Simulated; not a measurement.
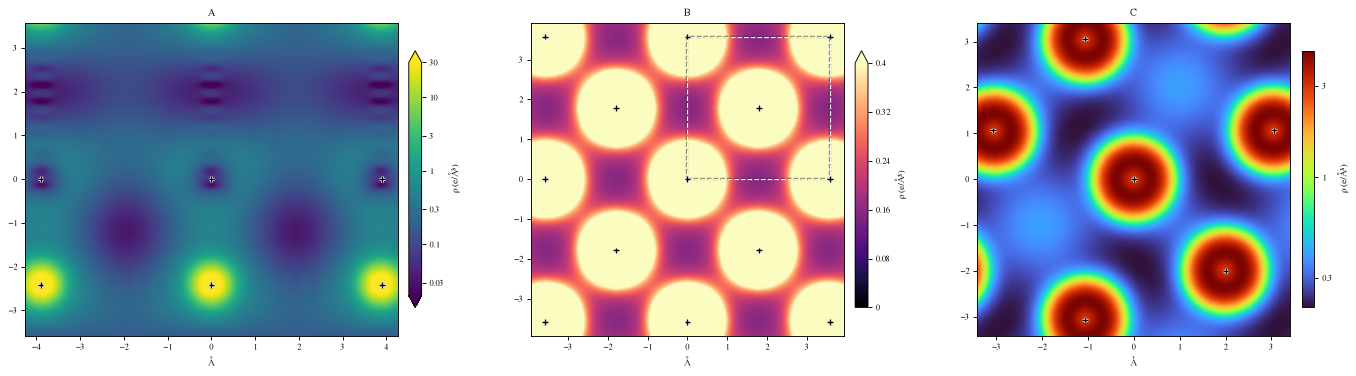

The valence charge density (pseudo) of 3 systems, each on a plane through atoms (crosses mark nuclei in the plane).

These are results of DFT r2SCAN, scalar-relativistic, plane waves, PAW, not measurements.

System 1: Ta$_{2}$Si, the (001) plane of the conventional cell. Space group I4/mcm; a cell that goes back to a database of computed crystals (as listed there, or changed since), not necessarily the ambient phase; computed pressure about 5 GPa in this cell.

System 2: Cu, the (100) plane of the conventional cell. Space group Fm-3m; a cell that goes back to a database of computed crystals (as listed there, or changed since), not necessarily the ambient phase; computed without spin polarisation.

System 3: SiGe, the (100) plane of the conventional cell. Space group P6₃mc; a cell that goes back to a database of computed crystals (as listed there, or changed since), not necessarily the ambient phase.

```cif
data_structure
_symmetry_space_group_name_H-M 'P 1'
_symmetry_Int_Tables_number 1
_cell_length_a 3.9044
_cell_length_b 3.9044
_cell_length_c 6.4537
_cell_angle_alpha 90.000
_cell_angle_beta 90.000
_cell_angle_gamma 120.000
_cell_volume 85.20
loop_
_atom_site_label
_atom_site_type_symbol
_atom_site_fract_x
_atom_site_fract_y
_atom_site_fract_z
_atom_site_occupancy
Si1 Si 0.66667 0.33333 0.87447 1
Si2 Si 0.33333 0.66667 0.37447 1
Ge1 Ge 0.66667 0.33333 0.50053 1
Ge2 Ge 0.33333 0.66667 0.00053 1
```

Which map belongs to which system?

Answer. Panel A is system 3, SiGe: the plane holds Si and Ge. Si–Ge (2.41 Å): the density is about 0.56 e/Å³ at the midpoint, with its minimum of 0.51 e/Å³ about 0.9 Å from Si. Panel B is system 2, Cu: the plane holds Cu. Cu–Cu (2.53 Å): ρ is about 0.28 e/Å³ halfway. Panel C is system 1, Ta$_{2}$Si: the plane holds Ta. Ta–Ta (2.83 Å): ρ at the midpoint is about 0.32 e/Å³.

Timing: 3 timed runs behind this needed 23 s to 4.9 min of wall time each, on one thread of Arm Neoverse V1 or Intel Xeon at 2.5 GHz (Skylake/Cascade Lake). Launch command: `dft run input.yaml --threads 1 --pin off --max-ram 2560MiB --backend cpu --events-out ev --progress --plain --runs-dir out`. The hosts were shared with other jobs. The program was a development build.
